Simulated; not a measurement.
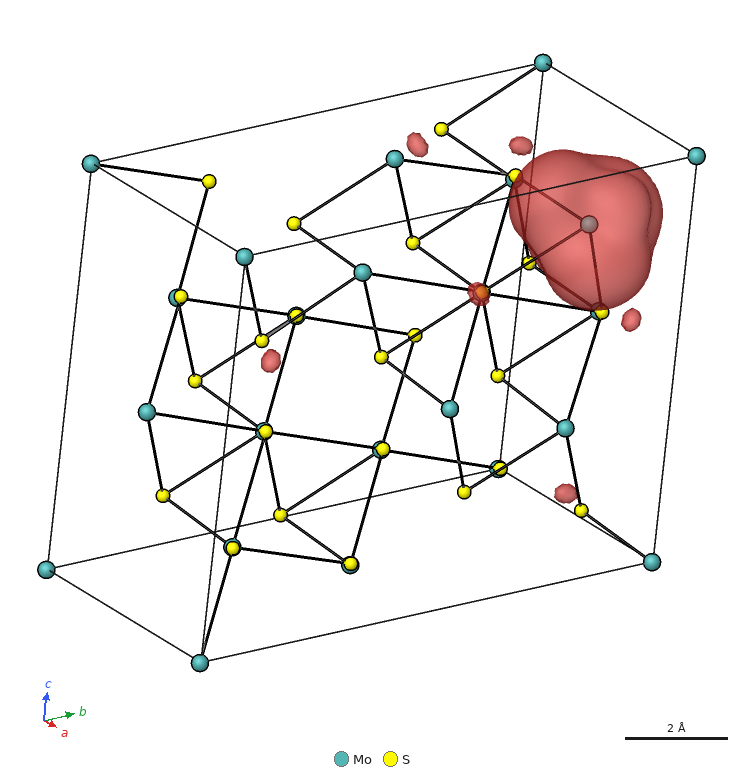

Mo$_{13}$S$_{24}$ (cell charge +3, with a compensating background) (cell with a defect). Isosurface of the spin density at +0.03 e/Å³ (red), seen slightly off an axis. Sticks mark near contacts.

Spin-polarised.

All numbers below come from an electronic-structure code, DFT PBE+D3(BJ), scalar-relativistic, plane waves, PAW.

```
CELL_PARAMETERS angstrom
3.14947 5.45504 -6.64516
3.14947 -5.45504 -6.64516
-6.29894 0.00000 -6.64516
ATOMIC_POSITIONS crystal
Mo 0.50124 0.49978 0.00118
Mo 0.16689 0.16543 0.66549
Mo 0.33333 0.83802 0.82864
Mo 0.33333 0.33333 0.33333
Mo 0.82864 0.33333 0.83802
Mo 0.49978 0.00118 0.50124
Mo 0.16543 0.66549 0.16689
Mo 0.99853 0.99853 0.99853
Mo 0.66814 0.66814 0.66814
Mo 0.00118 0.50124 0.49978
Mo 0.66549 0.16689 0.16543
Mo 0.83802 0.82864 0.33333
S 0.42445 0.59013 0.75426
S 0.08779 0.25577 0.42034
S 0.25649 0.92140 0.58393
S 0.25577 0.42034 0.08779
S 0.75426 0.42445 0.59013
S 0.42034 0.08779 0.25577
S 0.08894 0.75104 0.91729
S 0.91729 0.08894 0.75104
S 0.59013 0.75426 0.42445
S 0.92140 0.58393 0.25649
S 0.58393 0.25649 0.92140
S 0.75104 0.91729 0.08894
S 0.24632 0.41089 0.57888
S 0.91241 0.07654 0.24221
S 0.08273 0.74526 0.41018
S 0.07654 0.24221 0.91241
S 0.57888 0.24632 0.41089
S 0.24221 0.91241 0.07654
S 0.91563 0.57772 0.74938
S 0.74938 0.91563 0.57772
S 0.41089 0.57888 0.24632
S 0.74526 0.41018 0.08273
S 0.41018 0.08273 0.74526
S 0.57772 0.74938 0.91563
Mo 0.83333 0.83333 0.83333
```

Where is the spin, and how is it ordered?

Answer. The largest spin moments sit on Mo: +1.7 μB in one cell of 37 atoms: with much of the spin spread outside that site. The cell of the calculation (37 atoms) carries 3.0 μB of net spin moment.

The PBE+D3(BJ) relaxation behind this (37 atoms in its input) needed 46 s (wall time) on 4 threads of Intel Xeon Platinum 8488C (Sapphire Rapids), with a peak memory of 2.8 GiB. The command was `dft run input.yaml --threads 4 --pin off --max-ram 10240MiB --backend cpu --events-out ev --progress --plain --runs-dir out`. The host was shared, so the time is rough. The program was a development build.
